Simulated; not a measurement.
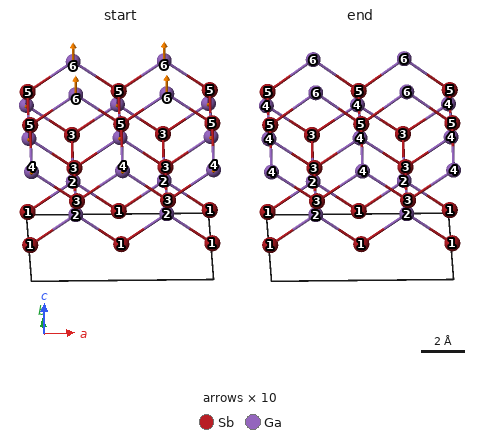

The structure of a slab of composition GaSb (cut from the F-43m phase) before (left) and after (right) a constrained relaxation, at one scale. The orange arrows give the displacements, magnified 10 times.

The picture is a ball-and-stick view of the 2 × 2 repeat of the cell, outlined in the plane, without the vacuum, seen from a free direction.

Case: clean slab, lower half held. The slab is the (1 0 0) face of GaSb. 3 atoms are held fixed.

The calculation used DFT PBEsol, scalar-relativistic, plane waves, PAW.

Input file:
```yaml
crystal:
  lattice:
    - [4.3212908972, 0.0, 0.0]
    - [0.0, 4.3212908972, 0.0]
    - [0.0, 0.0, 24.6390352422]
  atoms:
    - { symbol: Sb, position: [0.0, 0.5, 0.3449810399] }
    - { symbol: Ga, position: [0.5, 0.5, 0.4069886239] }
    - { symbol: Sb, position: [0.5, 0.0, 0.468996208] }
    - { symbol: Ga, position: [0.0, 0.0, 0.531003792] }
    - { symbol: Sb, position: [0.0, 0.5, 0.5930113761] }
    - { symbol: Ga, position: [0.5, 0.5, 0.6550189601] }
basis:
  ecutwfc: 420
kpoints:
  mp_grid: { grid: [7, 7, 1] }
hamiltonian:
  xc: pbesol
scf:
  occupations: { method: gaussian, width: 0.1 }
output:
  forces: true
  eigenvalues: true
  write_density: true
  write_potential: true
  elf: true
  volumetric_format: npy
relax:
  adjacent_minimum: "off"
  f_tol: 0.03
  max_steps: 70
  constraints: [{ sites: [0, 1, 2] }]
efield:
  axis: 3
  dipole_correction: true
  ramp_width: 0.04
```

Command:
```bash
dft run input.yaml --threads 2 --pin off --max-ram 5120MiB --backend cpu --events-out ev --progress --plain --runs-dir out
```

What changed between the two?

Answer. Over 3 geometry steps the energy falls by 18.7 meV per cell of the calculation. Largest force component left free by the constraints: 0.35 eV/Å at the start, 0.0091 eV/Å at the end. Ga6 moves most: 0.097 Å along the normal (+c). By element the largest moves are Ga 0.097 Å, Sb 0.004 Å. The lattice vectors keep their values. Among the contacts that change: Sb5–Ga6 2.646 → 2.701 Å, Ga4–Sb5 2.646 → 2.659 Å, Sb3–Ga4 2.646 → 2.636 Å. Bond angles that change, for instance: Ga6–Sb5–Ga6 109.5° → 106.3°, Sb5–Ga6–Sb5 109.5° → 106.3°. Cost: 3 min on 2 threads of Intel(R) Xeon(R) Processor @ 2.50GHz (Skylake/Cascade Lake), with other jobs on the host, peak memory 0.81 GiB.
